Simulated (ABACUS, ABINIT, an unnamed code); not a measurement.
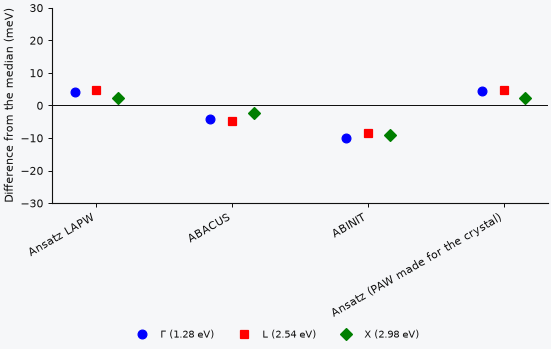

Lowest conduction level at each named k point, counted from the valence-band top at Γ, for zincblende ZnSe, space group F-43m, 2 atoms in the primitive cell; cubic a = 5.668 Å. Four runs by three programs used PBE (no spin polarisation, no spin-orbit coupling) on the same cell and 6×6×6 k mesh. The plot shows each result less the median of the plane-wave and all-electron runs, which the legend gives.

> What spread should one expect between these programs?

The plane-wave and all-electron programs (ABINIT, the unnamed code (PAW made for the crystal), ABACUS and unnamed-code LAPW) agree within 15 meV at these points.

```csv
program,kind,valence electrons,Γ (eV),L (eV),X (eV)
unnamed-code LAPW,all-electron,–,1.289,2.545,2.987
ABACUS,plane waves,26,1.280,2.535,2.982
ABINIT,plane waves,26,1.275,2.532,2.976
unnamed code (PAW made for the crystal),all-electron,–,1.289,2.545,2.987
```

Settings. all-electron LAPW, Fermi-Dirac smearing of 0.06 eV (unnamed code). GBRV ultrasoft 1.5 PBE, 544 eV cutoff, Fermi-Dirac smearing of 0.05 eV (ABACUS 3.10.1). SG15 NC PBE v1.2, 1061 eV cutoff, Fermi-Dirac smearing of 0.05 eV (ABINIT). PAW data sets made for the crystal, Fermi-Dirac smearing of 0.05 eV (unnamed code).

Spin-orbit coupling is left out, which matters for Se. LDA, GGA and most meta-GGA functionals understate gaps.

Wall times with 2 atoms in the input: PBE single point in the unnamed code (2 runs), 4.8 to 8.2 s each on one thread. They ran on Arm Neoverse V1 or Intel Xeon Platinum 8488C (Sapphire Rapids). Each time covers all that its run computed. The hosts were shared, and the unnamed code was a development build.
